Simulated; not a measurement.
**Run report: HfB2, band-structure calculation**

The run: band-structure calculation of HfB2 (P6/mmm, 3 atoms in the cell). Method and program: DFT, PBEsol, all-electron LAPW, scalar-relativistic, no spin polarisation.

The structure derives from an entry of the Crystallography Open Database. Its volume is 0.94 times that of the source entry. It belongs to a series of runs on one base structure; here: volume scaled by 0.94. Figures and captions count atoms from 1; the log counts them from 0 in places.

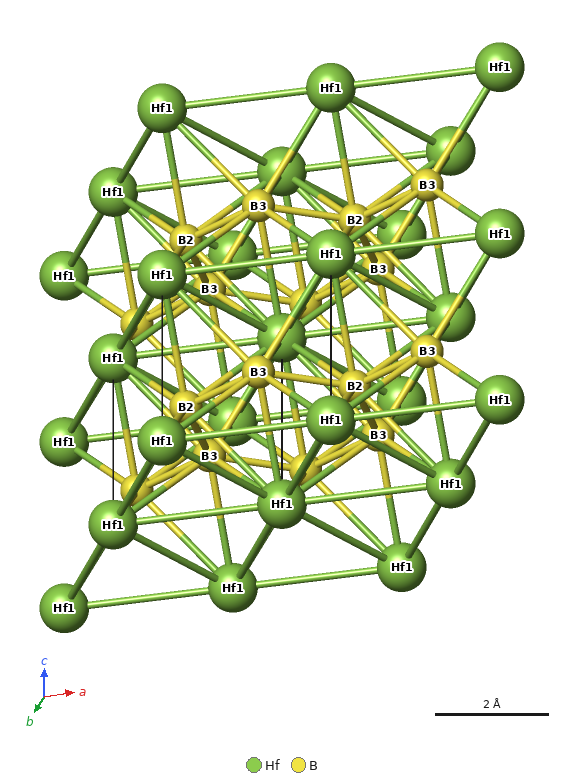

Fig. 1: The structure (ball-and-stick view of the cell of the calculation, repeated 2 × 2 × 2, seen at an oblique angle; atoms are numbered from 1 in the order of the input). An atom can appear more than once, as a periodic image. Near neighbours in the periodic cell (some may lie outside the picture): Hf has 12 B at 2.46 Å and 6 Hf at 3.08 Å; B has 3 B at 1.78 Å and 6 Hf at 2.46 Å.

Input:
```yaml
crystal:
  lattice:
    - [3.0759004798, 0.0, 0.0]
    - [-1.53795024, 2.663807955, 0.0]
    - [0.0, 0.0, 3.4089596583]
  atoms:
    - { symbol: Hf, position: [0.0, 0.0, 0.0] }
    - { symbol: B, position: [0.3333333333, 0.6666666667, 0.5] }
    - { symbol: B, position: [0.6666666667, 0.3333333333, 0.5] }
kpoints:
  mp_grid: { grid: [13, 13, 11] }
  band_path:
    path:
      - [0.0, 0.0, 0.0]
      - [0.5, 0.0, 0.0]
      - [0.3333333333, 0.3333333333, 0.0]
      - [0.0, 0.0, 0.0]
      - [0.0, 0.0, 0.5]
      - [0.5, 0.0, 0.5]
      - [0.3333333333, 0.3333333333, 0.5]
      - [0.0, 0.0, 0.5]
      - [0.5, 0.0, 0.5]
    npoints: 5
scf:
  occupations: { method: fermi_dirac, width: 0.05 }
hamiltonian:
  xc: pbesol
  pseudopotentials: { kind: all_electron, lapw: { basis_error: 0.0005 } }
output:
  forces: true
  stress: true
  eigenvalues: true
```

Launch command:
```bash
dft run input.yaml --threads 1 --pin off --max-ram 6144MiB --backend cpu --events-out ev --progress --plain --runs-dir out
```

Output:
```
LAPW: plane waves up to 9.294 Å⁻¹, error target 5.0e-4 eV per atom; small_component_spin mean_spin; B in spheres of 0.888 Å, 5 of its electrons in bands, Dirac shells []; Hf in spheres of 1.364 Å, 42 of its electrons in bands, Dirac shells [] (how accurate: hamiltonian.pseudopotentials.lapw.basis_error, Limitations)
Engine: dft, x86_64-unknown-linux-gnu
Pseudopotentials: kind: all_electron
Pseudopotential: Hf, LAPW, valence charge 42, lapw/all_electron/scalar/gaussian/Hf, Koelling and Harmon's equation, gaussian nucleus
Pseudopotential: B, LAPW, valence charge 5, lapw/all_electron/scalar/gaussian/B, Koelling and Harmon's equation, gaussian nucleus
Functional definition: PBEsol
  exchange = pbesol_x
  correlation = pbesol_c
Crystal: 3 atoms, lattice volume = 27.932 Å³
Basis set: ecut = 329.113733801727 eV, 389 PW (Γ), exchange–correlation at level 2
Bands: 32, of which v1, the nominal top of the filled ones, is band 26 counted from 1 (25 counted from 0)
Symmetry: 24 space group operations
Space group: P6/mmm (ITA 191), of the structure as read, at distance tolerance 3.0e-5 Å
k-points: 126 of 1859
Non-local potential: Hf, projectors of the file, none
Non-local potential: B, projectors of the file, none
Initial density: superposition of atomic densities (chi_scale 0.1, normalization cell, long waves kept (reshape's long-wave potential 0.00 eV rms))
Initial wavefunctions: plane waves of lowest kinetic energy (no species holds an atomic orbital)
Functional: x = pbesol(κ = 0.804, μ = 0.12345679012345678), c = pbesol(β = 0.046)
iter 1 solved again at ethr=6.46e-3 eV; its pass at ethr=1.00e-1 eV (dr2=3.36e0 eV) is discarded
SCF iter   1: F=—  HF=-411477.429065 eV  |F-HF|=—  |Δ(HF+E_count)|=         —  Δρ=8.12e-2  dr2=3.36e0  ethr=6.46e-3  ⟨swp⟩=2.0  Hψ=25098  notcnv=0
preconditioner: auto → Kerker (q_TF=auto, 3.026 Å⁻¹)  [metal: Δε(μ)=0.013 eV  Ē_g=17.807 eV  σ=0.050 eV  W_gap=0.06  n_scr=20 (ndim 8)  ℏωp=38.5 eV  f_vac=0.000  D(μ)=0.35/eV (n_scr^D=0)]
SCF iter   2: F=—  HF=-411476.364011 eV  |F-HF|=—  |Δ(HF+E_count)|=    1.07e0  Δρ=4.21e-2  dr2=9.28e-1  ethr=6.46e-3  ⟨swp⟩=2.4  Hψ=11767  notcnv=0
preconditioner: auto → Resta (q_TF=auto, 3.026 Å⁻¹)  ε∞=5.1  [insulator: Δε(μ)=0.162 eV  Ē_g=19.067 eV  σ=0.050 eV  W_gap=0.51  n_scr=20 (ndim 8)  ℏωp=38.5 eV  f_vac=0.000  D(μ)=0.23/eV (n_scr^D=0)  ε∞_Penn≈5.1]
SCF iter   3: F=—  HF=-411476.143821 eV  |F-HF|=—  |Δ(HF+E_count)|=   2.20e-1  Δρ=2.01e-2  dr2=2.15e-1  ethr=1.78e-3  ⟨swp⟩=2.6  Hψ=11445  notcnv=0
SCF iter   4: F=—  HF=-411476.031044 eV  |F-HF|=—  |Δ(HF+E_count)|=         —  Δρ=8.39e-3  dr2=3.31e-2  ethr=4.13e-4  ⟨swp⟩=2.3  Hψ=12277  notcnv=0
the basis was enlarged: its passes take 278.6 KiB over the memory plan, 1 of 1 planned eigensolver slots
iter 5 solved again at ethr=5.25e-6 eV; its pass at ethr=6.36e-5 eV (dr2=2.73e-3 eV) is discarded
SCF iter   5: F=—  HF=-411476.023403 eV  |F-HF|=—  |Δ(HF+E_count)|=   7.64e-3  Δρ=2.51e-3  dr2=2.73e-3  ethr=5.25e-6  ⟨swp⟩=2.0  Hψ=19907  notcnv=0
SCF iter   6: F=—  HF=-411476.022971 eV  |F-HF|=—  |Δ(HF+E_count)|=   4.32e-4  Δρ=7.17e-4  dr2=2.10e-4  ethr=5.24e-6  ⟨swp⟩=2.0  Hψ=11480  notcnv=0
SCF iter   7: F=—  HF=-411476.022959 eV  |F-HF|=—  |Δ(HF+E_count)|=   1.23e-5  Δρ=1.05e-4  dr2=3.42e-6  ethr=4.03e-7  ⟨swp⟩=2.0  Hψ=11478  notcnv=0
SCF iter   8: F=-411476.022958 eV  HF=-411476.022958 eV  |F-HF|=2.10e-8  |Δ(HF+E_count)|=   1.16e-6  Δρ=1.91e-5  dr2=8.96e-8  ethr=6.57e-9  ⟨swp⟩=3.0  Hψ=11871  notcnv=0
SCF 1 converged in 8 iterations: F = -411476.022958 eV  dr2 = 8.96e-8
```

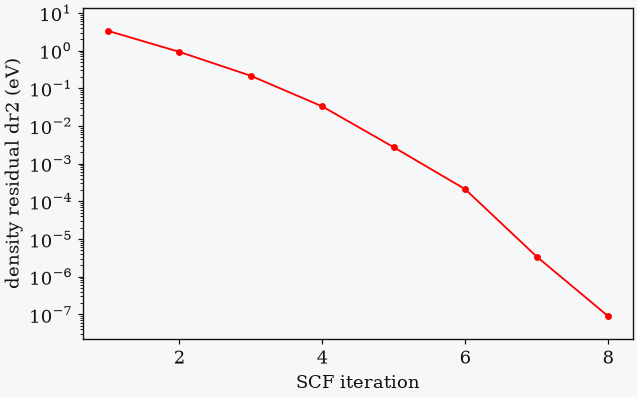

Fig. 2: Convergence of the self-consistent field: density residual dr2 against the SCF iteration. The residual falls at every step.

```
NSCF: frozen V_eff on 41 k-points
SCF converged after 8 iterations
Free energy (F): -411476.022958 eV
Harris-Foulkes:  -411476.022958 eV  (|F-HF|=2.10e-8)
Internal energy: -411476.021617 eV  (E = F + TS)
E sigma→0 (E₀):  -411476.022287 eV
Entropy (-TS):   -0.001341 eV (-0.447 meV/atom)
Fermi energy:    22.192231 eV
--- Per-component energies (eV) ---
  E_band       = -4305.420559
  E_kinetic    = 457650.316785
  E_xc         = -8511.113898
  E_electrostatic = -860615.224503  (all electrons and nuclei)
  E_smearing   = -0.001341  (= −TS)
  E_closure    = 0.000000  (closes the sum)
  E_atoms      = -411450.748255  (free atoms, spherical and without spin; not in F)
  Σ components = -411476.022958   (vs F -411476.022958, Δ=0.00e0)
  Basis errors (estimates in eV, not in F): energy 2.2e-4 per atom: plane waves 1.9e-4 (1.0e-4 summed), levels above the bands 3.7e-51, relativity 1.4e-8, radial functions 2.8e-5, core shells 1.2e-7; eigenvalues (radial functions only) 1.3e-6; not estimated: angular momenta, meshes, grids; target (lapw.basis_error) 5.0e-4; muffin-tin radii B 0.888 Å, Hf 1.364 Å
--- Forces (eV/Å), atoms counted from 1 ---
  atom   1  Hf     0.00000000    -0.00000000     0.00000000
  atom   2  B      0.00000000     0.00000000     0.00000000
  atom   3  B      0.00000000    -0.00000000     0.00000000
  max |Σ_I F_I| component: 5.55e-17 eV/Å
--- Stress (GPa, compression-positive) ---
       13.948006      -0.000000       0.000000
       -0.000000      13.948006       0.000000
        0.000000       0.000000      10.526199
  P = ⅓ Tr σ = 12.8074 GPa (128.074 kbar)
--- Band table (eV; the first three rows and the last of 126) ---
  k-point 0: bands = ["-350.5657", "-350.5363", "-350.5363", "-178.6359", "-178.6311", "-178.6311", "-178.6065", "-178.6065", "-150.0398", "-150.0253", "-39.4130", "-8.3423", "-7.7678", "-7.7678", "8.0469", "10.6194", "10.6332", "10.6589", "10.6589", "10.6601", "10.6601", "10.7679", "18.8978", "19.0728", "19.0728", "19.4453", "26.3855", "26.3855", "27.0722", "27.0722", "27.4084", "27.4084"]
  k-point 1: bands = ["-350.5657", "-350.5363", "-350.5363", "-178.6359", "-178.6311", "-178.6311", "-178.6065", "-178.6065", "-150.0398", "-150.0253", "-39.4122", "-8.3718", "-7.7656", "-7.7656", "8.1925", "10.6177", "10.6331", "10.6578", "10.6578", "10.6610", "10.6610", "10.7679", "17.9758", "19.1639", "19.1639", "20.3240", "25.3877", "25.3877", "26.7648", "26.7648", "27.6715", "28.6221"]
  k-point 2: bands = ["-350.5657", "-350.5363", "-350.5363", "-178.6359", "-178.6311", "-178.6311", "-178.6065", "-178.6065", "-150.0398", "-150.0253", "-39.4101", "-8.4499", "-7.7600", "-7.7600", "8.6105", "10.6138", "10.6329", "10.6516", "10.6516", "10.6668", "10.6668", "10.7679", "16.7850", "19.4325", "19.4325", "21.4191", "24.2493", "24.2493", "25.9787", "25.9787", "27.6288", "30.3071"]
  k-point 125: bands = ["-350.5657", "-350.5363", "-350.5363", "-178.6358", "-178.6311", "-178.6311", "-178.6065", "-178.6065", "-150.0332", "-150.0318", "-39.3309", "-8.4435", "-8.4412", "-8.3060", "10.6137", "10.6232", "10.6517", "10.6560", "10.6586", "10.6708", "10.7360", "12.4417", "13.2147", "16.4926", "18.8755", "18.8968", "26.9754", "28.0341", "29.2622", "29.3073", "30.1207", "30.1787"]
```

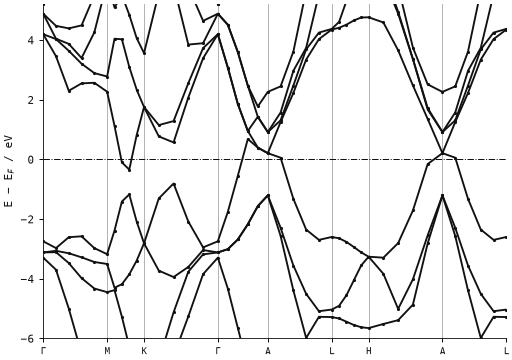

Fig. 3: Band structure along Γ–M–K–Γ–A–L–H–A–L, with energies from the Fermi level. Bands cross the Fermi level: a metal at this level of theory.

Results in brief:

- outcome: converged
- space group (tolerance 0.01 Å): P6/mmm (191)
- electrons in bands: 52
- free energy: −411476.0230 eV
- Fermi energy: 22.192 eV
- pressure: 12.81 GPa
- electronic character: metal
- largest force (length of the vector): under 0.001 eV/Å
- hardware: 1 thread of Intel Xeon (Granite Rapids), 64 GiB of memory available, shared host
- wall time: 18 s
- peak memory: 0.57 GiB

Spin–orbit coupling is left out, which matters for Hf. The cell is under a pressure of 12.8 GPa at this level, so it is not at its volume of zero pressure.
